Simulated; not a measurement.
ScCuO2. A set of calculations on one system.

Space group P6_3/mmc; the calculation finds a residual pressure of about 3 GPa at this fixed cell; spin-polarised.

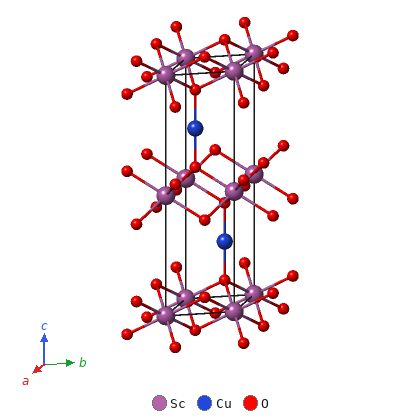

The conventional cell.

Input

```
crystal:
  lattice:
    - [3.2146, 0.0, 0.0]
    - [-1.6073, 2.783925263, 0.0]
    - [0.0, 0.0, 11.3857]
  atoms:
    - { symbol: Sc, position: [0.0, 0.0, 0.5] }
    - { symbol: Sc, position: [0.0, 0.0, 0.0] }
    - { symbol: Cu, position: [0.3333333333, 0.6666666667, 0.25], spin: 1.0 }
    - { symbol: Cu, position: [0.6666666667, 0.3333333333, 0.75], spin: 1.0 }
    - { symbol: O, position: [0.3333333333, 0.6666666667, 0.08928] }
    - { symbol: O, position: [0.6666666667, 0.3333333333, 0.58928] }
    - { symbol: O, position: [0.3333333333, 0.6666666667, 0.41072] }
    - { symbol: O, position: [0.6666666667, 0.3333333333, 0.91072] }
magnetization:
  spin_polarized: true
basis:
  ecutwfc: 420
  fft_grid_basis: typed
kpoints:
  mp_grid: { grid: [9, 9, 4] }
hamiltonian:
  xc: pbe
  pseudopotentials: { kind: paw }
scf:
  occupations: { method: gaussian, width: 0.05 }
output:
  forces: true
  stress: true
  eigenvalues: true
  bader: true
  write_density: true
  volumetric_format: npy
  populations: true
  elf: true
```

Run with:

```sh
dft run input.yaml --threads 2 --pin off --max-ram 4096MiB --backend cpu --events-out ev --progress --plain --runs-dir out
```

The picture shows the conventional cell (a = 3.21 Å, b = 3.21 Å, c = 11.39 Å, α = 90.00°, β = 90.00°, γ = 120.00°).

Theory: DFT PBE, scalar-relativistic, plane waves, PAW.

Core electrons are frozen (PAW), so the maps are meaningful between the atoms, not at the nuclei.

### 1. Bonding charge

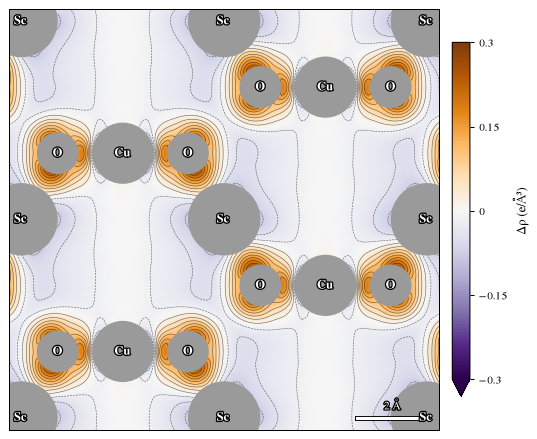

Deformation density (self-consistent density less superposed neutral spherical atoms): a map on the (110) plane of the conventional cell, with grey discs over the atomic cores. Cores are masked to 1.0 Å (Sc), 0.9 Å (Cu) and 0.6 Å (O).

Read the map: where is density gained and where lost?

Answer. Cu–O (1.83 Å): Δρ is +0.02 e/Å³ at the midpoint (inside or at the edge of a masked core, so read it with care).
- O–Sc (2.12 Å): Δρ is +0.07 e/Å³ at the midpoint (close to a masked core, so read it with care).
- Sc–Sc (3.21 Å): Δρ is −0.019 e/Å³ at the midpoint (this contact isn't in the plane drawn).
- Cu–Cu (3.21 Å): Δρ is about zero at the midpoint (this contact isn't in the plane drawn).
- Over the whole cell, outside the masked cores, the largest gain lies at the edge of the masked core of O, and the largest loss lies at the edge of the masked core of Sc.
- The rearranged charge, half the integral of |Δρ|, is about 0.25 e an atom.
- Bader charges: Sc +2.03, Cu +0.55 and O −1.29 e.

### 2. Moving an atom

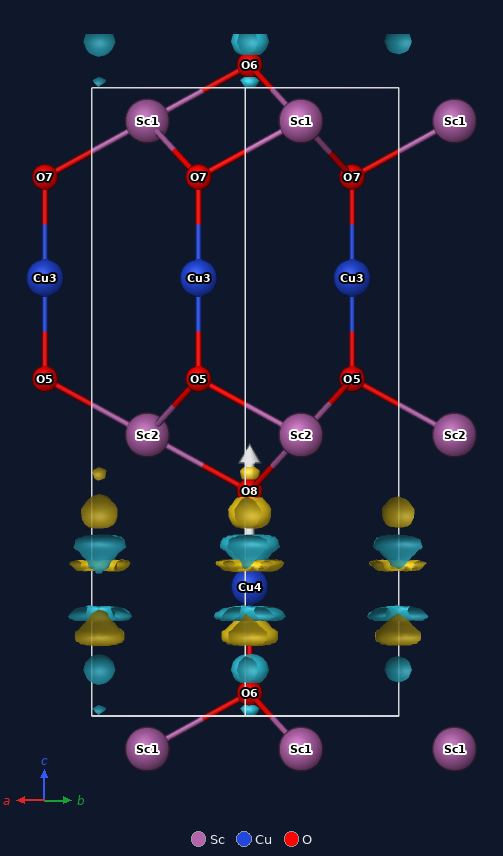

Cu4 was moved by 0.10 Å along [0 0 1] in the axes of the cell drawn (arrow, not to scale). Change of the density less the rigid motion of the neutral atom's own density: yellow surfaces at +0.015 and cyan ones at −0.015 e/Å³, in the cell of the calculation (origin moved) seen along [110].

Describe the electronic response.

Answer. About 0.08 e is rearranged in the cell. Outside the cores the largest gain lies at the edge of the masked core of Cu, and the largest loss lies in the shortest Cu–O contact, between the masked cores.

How much does the computed force on the atom change?

Answer. The force on it changes by 2.90 eV/Å along the move, against it: a stiffness of about 29 eV/Å² for this sublattice shift.

### 3. Doping

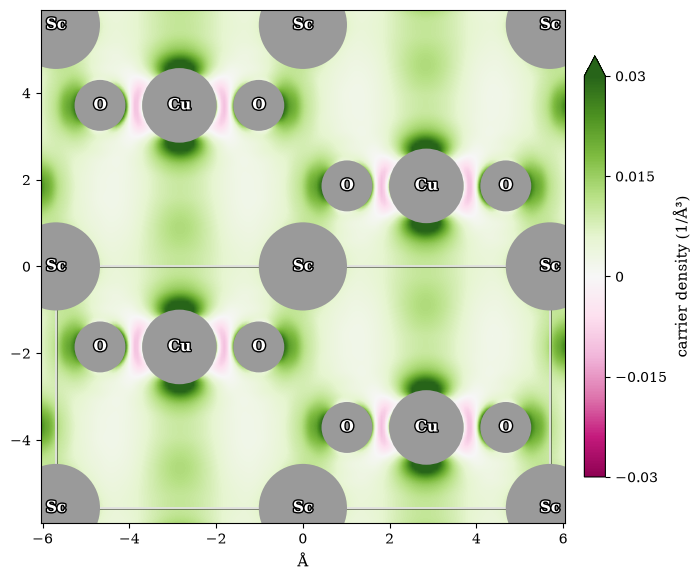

Where the hole sits when 0.1 electron is taken from the 8-atom cell of the calculation (uniform compensating background, atoms fixed); the change of density for each carrier, counted positive where the carrier is: a map on the (110) plane of the conventional cell, with grey discs over the atomic cores. Cores are masked to 1.0 Å (Sc), 0.9 Å (Cu) and 0.6 Å (O).

Describe the change of density.

Answer. Summed over atomic cells sized by the Bader volumes, the hole divides as Cu about 55 %, O about 30 % and Sc about 15 %; the most favoured element is Cu, which fills 30 % of the volume.
- Over the whole cell, outside the cores, it is densest at the edge of the masked core of Cu.
- The counter-flow of charge adds up to under 0.1 e for each carrier.
- These are shares of the net change, screening included; the states that take the carrier can be more concentrated.

### 4. Putting it together

Charge passes from Sc (Pauling electronegativity 1.36, the largest loss an atom) to O (3.44, the largest gain), the direction that the scale predicts; the Bader charges fall short of whole formal charges, as they usually do.

Run times: 92 s (base cell), 94 s (moved atom) and 85 s (hole), on 2 threads of Arm Neoverse N1 (shared host).
